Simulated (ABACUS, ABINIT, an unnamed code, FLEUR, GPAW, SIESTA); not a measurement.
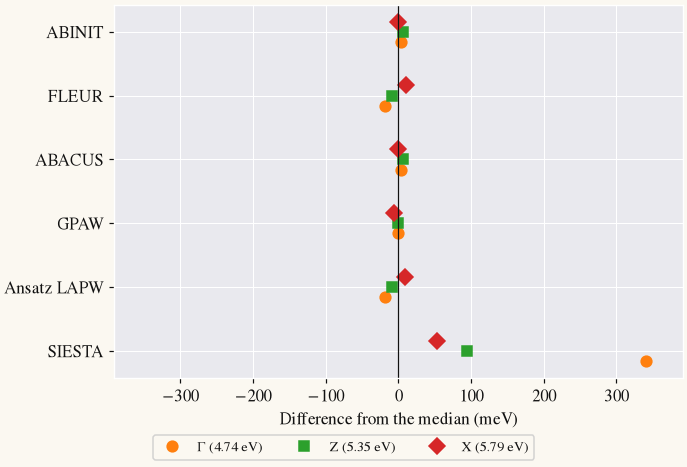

Lowest conduction level at each named k point, counted from the valence-band top at Γ, for BaBrF, space group P4/nmm (No. 129), 6 atoms in the cell; a = 4.508 Å, c = 7.441 Å (tetragonal axes). Six programs ran PBEsol (no spin polarisation, no spin-orbit coupling) on the same cell and 6×6×4 k mesh. The plot shows each result less the median of the plane-wave and all-electron runs, which the legend gives.

### How well do the programs agree?

The plane-wave and all-electron programs (ABACUS, unnamed-code LAPW, ABINIT, GPAW and FLEUR) agree within 24 meV at these points; some share their pseudopotentials, which pulls the median their way. SIESTA departs by up to +340 meV (at Γ).

| program | kind | valence electrons | Γ (eV) | Z (eV) | X (eV) |
| --- | --- | --- | --- | --- | --- |
| SIESTA | local basis | 48 | 5.082 | 5.447 | 5.841 |
| unnamed-code LAPW | all-electron | – | 4.723 | 5.343 | 5.797 |
| GPAW | plane waves | 48 | 4.742 | 5.352 | 5.782 |
| ABACUS | plane waves | 48 | 4.746 | 5.358 | 5.788 |
| FLEUR | all-electron | – | 4.724 | 5.343 | 5.798 |
| ABINIT | plane waves | 48 | 4.746 | 5.358 | 5.788 |

Settings. PseudoDojo 0.4 standard (PBEsol files), Fermi-Dirac smearing of 0.05 eV (SIESTA). all-electron LAPW, Fermi-Dirac smearing of 0.05 eV (unnamed code). PAW data sets generated in the run's folder for this functional, 800 eV cutoff, Fermi-Dirac smearing of 0.05 eV (GPAW 26.7.0). PseudoDojo NC SR 0.4.1 PBEsol standard, 1143 eV cutoff, Fermi-Dirac smearing of 0.05 eV (ABACUS 3.10.1). all-electron, Fermi-Dirac smearing of 0.05 eV (FLEUR MaX-R8.1 (later development tree)). PseudoDojo NC SR PBEsol v0.4.1 standard, 1143 eV cutoff, Fermi-Dirac smearing of 0.05 eV (ABINIT).

Spin-orbit coupling is left out, which matters for Br. LDA, GGA and most meta-GGA functionals understate gaps. ABACUS and ABINIT: this release of the barium file is off. SIESTA: the basis of atomic orbitals isn't converged, which shifts gaps and empty levels.

Wall time with 6 atoms in the input: PBEsol single point in the unnamed code, 19 s on 4 threads. Time covers all that its run computed. The hosts were shared, so times are rough. The unnamed code was a development build.
